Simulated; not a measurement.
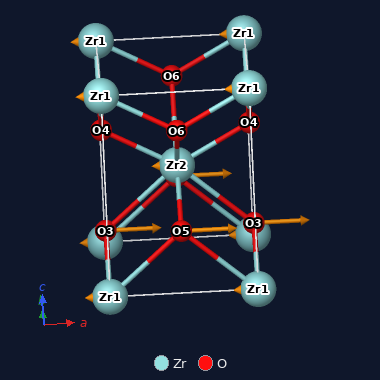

The system is ZrO₂ (P4_2/nmc, No. 137; 6 atoms in the cell); the picture shows the reference structure; orange arrows give the pattern of the mode. 
- The energy is mapped over a normal mode and a strain (zone-centre modes of the 6-atom cell of this scan) (x along [1 0 0], y along [0 1 0], z along [0 0 1] of the conventional cell).
- The first coordinate is: amplitude of mode 4 (73 cm⁻¹), largest displacement in the unstrained cell; the second: normal strain along x.
- Nothing is relaxed (the pattern is fixed in fractional coordinates).
- Grid: 11 × 7 points; 42 points were computed and 35 follow by symmetry.
- Points are written as (first, second).
- All energies are given in eV per cell relative to the lowest grid point.
- Theory: DFT PBE, scalar-relativistic, plane waves, PAW. Settings: cutoff 520 eV, k-mesh 6×6×4 in the order of the run's cell vectors, gaussian smearing 0.05 eV, no spin polarisation.

Its coordinates:

```
CELL_PARAMETERS angstrom
3.62081 0.00000 0.00000
0.00000 3.62081 0.00000
0.00000 0.00000 5.28428
ATOMIC_POSITIONS crystal
Zr 0.00000 0.00000 0.00000
Zr 0.50000 0.50000 0.50000
O 0.00000 0.50000 0.19252
O 0.00000 0.50000 0.69252
O 0.50000 0.00000 0.30748
O 0.50000 0.00000 0.80748
```

Range: amplitude of mode 4 (73 cm⁻¹), largest displacement in the unstrained cell from −0.623 to 0.623 Å; normal strain along x from −7.00 to 7.00 %.

> Predict the map.

The lowest grid point is at (0.000 Å, 0.00 %). It is the only kind of minimum in the scanned range. The highest grid point, (−0.623 Å, −7.00 %), lies 1.61 eV above the lowest. The gap on the k-mesh is 4.1 eV at the lowest point and runs from 3.1 to 4.3 eV over the map.

| second ↓, first → | −0.623 | −0.498 | −0.374 | −0.249 | −0.125 | 0.000 | 0.125 | 0.249 | 0.374 | 0.498 | 0.623 |
| --- | --- | --- | --- | --- | --- | --- | --- | --- | --- | --- | --- |
| 7.00 | 0.59 | 0.39 | 0.31 | 0.31 | 0.35 | 0.36 | 0.35 | 0.31 | 0.31 | 0.39 | 0.59 |
| 4.67 | 0.53 | 0.29 | 0.18 | 0.15 | 0.16 | 0.17 | 0.16 | 0.15 | 0.18 | 0.29 | 0.53 |
| 2.33 | 0.54 | 0.26 | 0.11 | 0.05 | 0.04 | 0.05 | 0.04 | 0.05 | 0.11 | 0.26 | 0.54 |
| 0.00 | 0.64 | 0.32 | 0.13 | 0.04 | 0.01 | 0.00 | 0.01 | 0.04 | 0.13 | 0.32 | 0.64 |
| −2.33 | 0.84 | 0.48 | 0.25 | 0.12 | 0.07 | 0.05 | 0.07 | 0.12 | 0.25 | 0.48 | 0.84 |
| −4.67 | 1.15 | 0.75 | 0.49 | 0.33 | 0.25 | 0.22 | 0.25 | 0.33 | 0.49 | 0.75 | 1.15 |
| −7.00 | 1.61 | 1.17 | 0.86 | 0.67 | 0.57 | 0.53 | 0.57 | 0.67 | 0.86 | 1.17 | 1.61 |

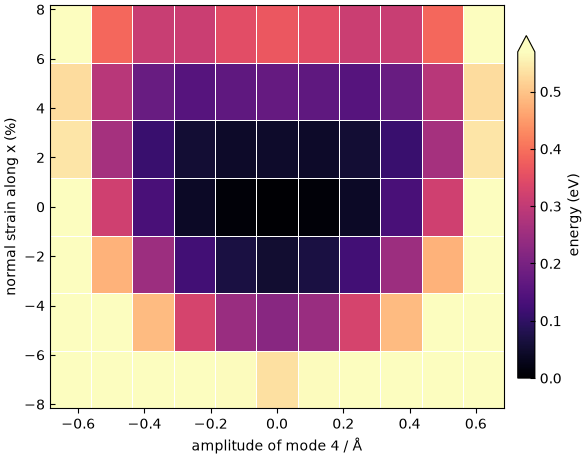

Drawn: one coloured cell a grid point, one colour for all values above the top of the scale.

Time for the 42 points that were run: 8.4 min on 2 threads of Arm Neoverse N1, on a shared host.

PAW datasets: the set soft_1.
